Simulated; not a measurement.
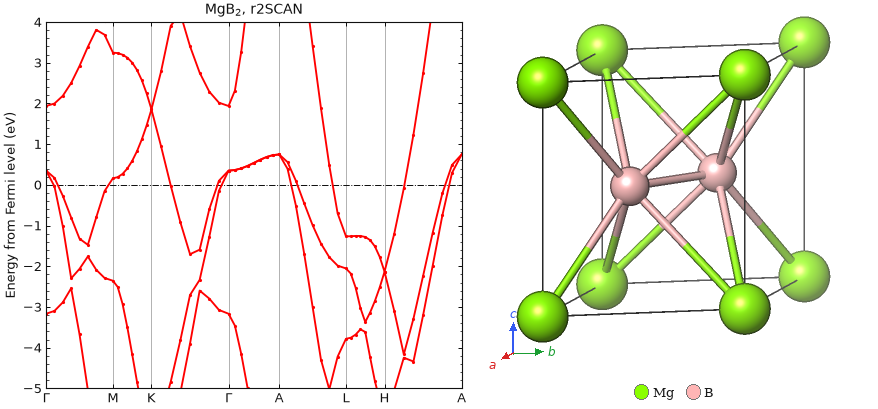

Band structure, beside the structure. Energies are counted from the Fermi level. The path runs straight from each named point to the next.

This input was run:

```yaml
crystal:
  lattice:
    - [3.085, 0.0, 0.0]
    - [-1.5425, 2.6716883707, 0.0]
    - [0.0, 0.0, 3.523]
  atoms:
    - { symbol: Mg, position: [0.0, 0.0, 0.0] }
    - { symbol: B, position: [0.6666666667, 0.3333333333, 0.5] }
    - { symbol: B, position: [0.3333333333, 0.6666666667, 0.5] }
kpoints:
  mp_grid: { grid: [10, 10, 8] }
  band_path:
    path:
      - [0.0, 0.0, 0.0]
      - [0.5, 0.0, 0.0]
      - [0.3333333333, 0.3333333333, 0.0]
      - [0.0, 0.0, 0.0]
      - [0.0, 0.0, 0.5]
      - [0.5, 0.0, 0.5]
      - [0.3333333333, 0.3333333333, 0.5]
      - [0.0, 0.0, 0.5]
    npoints: 8
scf:
  occupations: { method: fermi_dirac, width: 0.05 }
hamiltonian:
  xc: r2scan
  pseudopotentials: { kind: all_electron, lapw: { basis_error: 0.002 } }
output:
  forces: true
  stress: true
  eigenvalues: true
```

System: AlB2-type MgB2, space group P6/mmm, 3 atoms in the cell.

Level of theory: r2SCAN, all-electron LAPW, no spin polarisation, no spin-orbit coupling, 10×10×8 k mesh, Fermi-Dirac smearing of 0.05 eV.

Does this material conduct, going by its bands?

Answer. A metal: 3 bands cross the Fermi level along this path.

On which lines of the path do bands cross the Fermi level?

Answer. Bands cross the Fermi level on Γ–M, K–Γ, A–L and H–A, and not on M–K, Γ–A and L–H.

Which levels at M lie nearest to the Fermi level?

Answer. At M the nearest levels lie 2.36 eV below and 0.16 eV above the Fermi level.

Bands are joined in order of energy, so crossings between the computed points show as kinks or gaps.

Time and hardware: the r2SCAN band structure behind this (3 atoms in its input) took 10 s of wall time on 2 threads of Intel Xeon Platinum 8259CL (Skylake/Cascade Lake), with a peak memory of 0.35 GiB. The command was `dft run input.yaml --threads 2 --pin off --max-ram 8192MiB --backend cpu --events-out ev --progress --plain --runs-dir out`. The host was shared with other jobs. The program was a development build.
